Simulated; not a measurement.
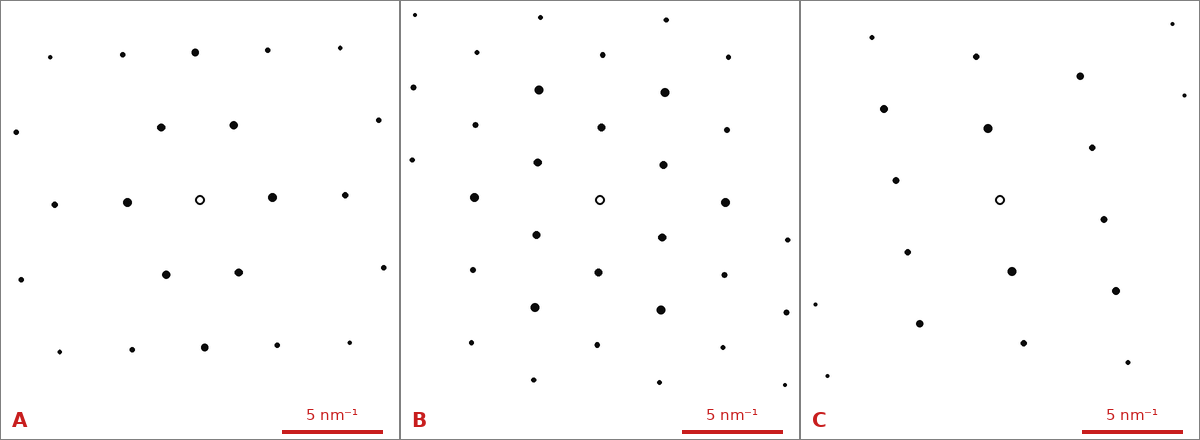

Kinematic zone-axis patterns, calculated for 200 keV electrons with B = 0.5 Å².

All three come from GaN, space group P6_3mc (No. 186), a = 3.18 Å, c = 5.19 Å (hexagonal axes). Structure: coordinates from a relaxation with DFT PBEsol, scalar-relativistic, plane waves, PAW.

Assign the zone axes [001], [101], [201] to A, B and C.

A is [101]: centred rectangular net of 0 1 0 at d = 2.76 Å and 1 0 -1 at d = 2.43 Å, at 63.8°. B is [001]: hexagonal net of 1 -1 0 at d = 2.76 Å and 1 0 0 at d = 2.76 Å, at 60.0°. C is [201]: centred rectangular net of 0 1 0 at d = 2.76 Å and 1 0 -2 at d = 1.89 Å, at 70.0°.

Run time: the PBEsol cell relaxation behind this (4 atoms in its input) took 16 s of wall time on 4 threads (processor not recorded). The program was a development build.
